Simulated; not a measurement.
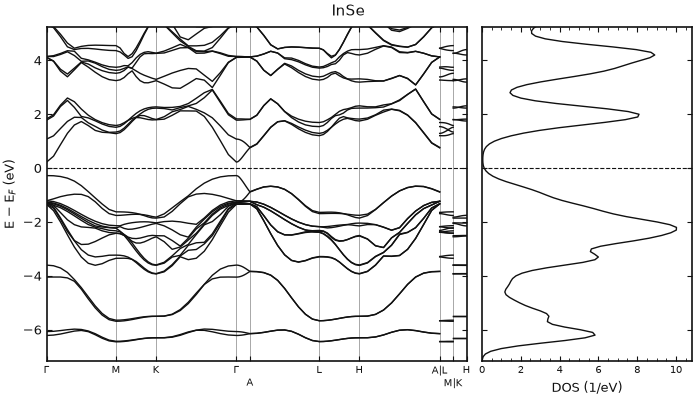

Band structure and density of states. Energies are counted from the Fermi level. The DOS curve is built from the levels of the k mesh with Gaussians 0.55 eV wide, which also blur the band edges; ripples of that width can come from the mesh.

**Which Bravais lattice do the labels of the path belong to?**

A hexagonal (primitive) lattice: the path Γ–M–K–Γ–A–L–H–A|L–M|K–H runs through the special points of its Brillouin zone.

System: InSe, space group P-6m2, 8 atoms in the cell.

```
In Se
1.0
     4.04733    0.00000    0.00000
    -2.02366    3.50509    0.00000
     0.00000    0.00000   18.05206
In Se
4 4
Direct
  0.33333 0.66667 0.07739
  0.33333 0.66667 0.92261
  0.00000 0.00000 0.42261
  0.00000 0.00000 0.57739
  0.33333 0.66667 0.35298
  0.33333 0.66667 0.64702
  0.66667 0.33333 0.14700
  0.66667 0.33333 0.85300
```

Computed with an electronic-structure code: LDA, built-in PAW, no spin polarisation, no spin-orbit coupling, 8×8×2 k mesh, 420 eV cutoff, Fermi-Dirac smearing of 0.05 eV.

**Is there a gap? Give its size, its kind and where the band edges lie.**

The material is gapped. The gap along this path is 0.50 eV and direct: both edges lie at Γ.

**How much do the top valence band and the lowest conduction band disperse along the path?**

The top valence band spans 1.5 eV and the lowest conduction band 2.0 eV.

**Where is the tallest peak of the filled states in the window?**

Within the window shown, the tallest peak of the filled states lies 1.9 eV under the valence-band top, at about 10 states per eV and cell.

Spin-orbit coupling is left out, which matters for In and Se. The PAW data sets were made with another functional. LDA, GGA and most meta-GGA functionals understate gaps. Most measured crystals of this composition in the Crystallography Open Database have another space group (No. 160).

Timing: a run of the LDA band structure behind this (8 atoms in its input) needed 68 s on 4 threads of Arm Neoverse V2. The command was `dft run input.yaml --threads 4 --pin off --max-ram 11264MiB --backend cpu --events-out ev --progress --plain --runs-dir out`. The host was shared, and the program was a development build.
